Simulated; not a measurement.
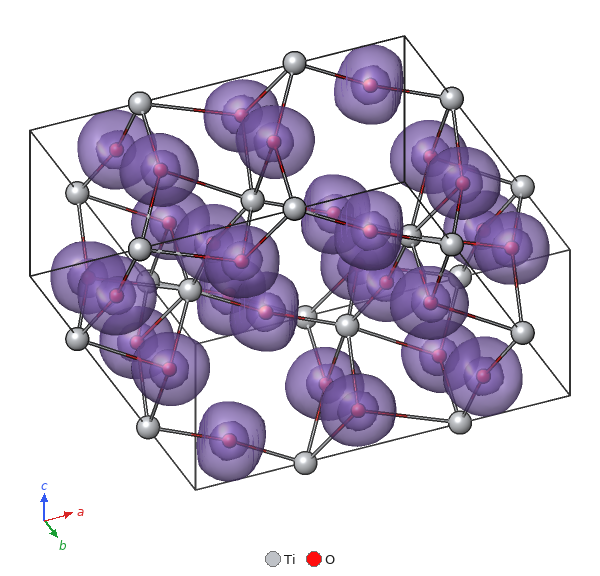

*TiO$_{2}$. Isosurface of the electron localisation function at 0.75 (purple), seen at an oblique angle. Core shells and regions of very low density are left out. Sticks mark near contacts.*

Space group I4/m; a cell that goes back to a database of computed crystals (as listed there, or changed since), not necessarily the ambient phase; computed pressure about 3 GPa in this cell; computed without spin polarisation.

Level of theory: DFT PBE, scalar-relativistic, plane waves, PAW.

```
CELL_PARAMETERS angstrom
8.70152 0.00000 0.00000
0.00000 -8.70152 0.00000
0.00000 0.00000 -3.77511
ATOMIC_POSITIONS crystal
Ti 0.00286 0.70772 0.00000
Ti 0.50286 0.20772 0.50000
Ti 0.20772 0.49714 0.50000
Ti 0.70772 0.99714 0.00000
Ti 0.79228 0.50286 0.50000
Ti 0.29228 0.00286 0.00000
Ti 0.49714 0.79228 0.50000
Ti 0.99714 0.29228 0.00000
O 0.15078 0.50114 0.00000
O 0.65078 0.00114 0.50000
O 0.34040 0.33834 0.50000
O 0.84040 0.83834 0.00000
O 0.00114 0.34922 0.50000
O 0.50114 0.84922 0.00000
O 0.16166 0.84040 0.00000
O 0.66166 0.34040 0.50000
O 0.33834 0.65960 0.50000
O 0.83834 0.15960 0.00000
O 0.99886 0.65078 0.50000
O 0.49886 0.15078 0.00000
O 0.65960 0.66166 0.50000
O 0.15960 0.16166 0.00000
O 0.34922 0.99886 0.50000
O 0.84922 0.49886 0.00000
```

Question: Where are the electrons localised?

Answer: At this value the surface marks out 16 regions wrapped around O (the valence shell of each), counted in one cell of 24 atoms. Any copies at cell faces, edges or corners count once.

Values along some short contacts:
Ti–O (1.80 Å): the ELF peaks at about 0.80 in the valence shell of O, 0.5 Å from its nucleus, and is about 0.25 at the midpoint; no localised pair shows between them. Ti–O (1.95 Å): the ELF peaks at about 0.80 in the valence shell of O, 0.6 Å from its nucleus, and is about 0.20 at the midpoint: no shared electron pair shows on this line.

Question: Does the calculation make it a metal, or give it a gap?

Answer: It is gapped, with a Kohn–Sham gap of 1.6 eV on the k-point mesh (the band edges may lie off the mesh, which would make the gap smaller).

The PBE single point behind this (12 atoms in its input) took 31 s on 4 threads of Arm Neoverse N1, with a peak memory of 0.85 GiB. Command: `dft run input.yaml --threads 4 --pin off --max-ram 9216MiB --backend cpu --events-out ev --progress --plain --runs-dir out`. The host was shared, so the time is rough. The program was a development build.
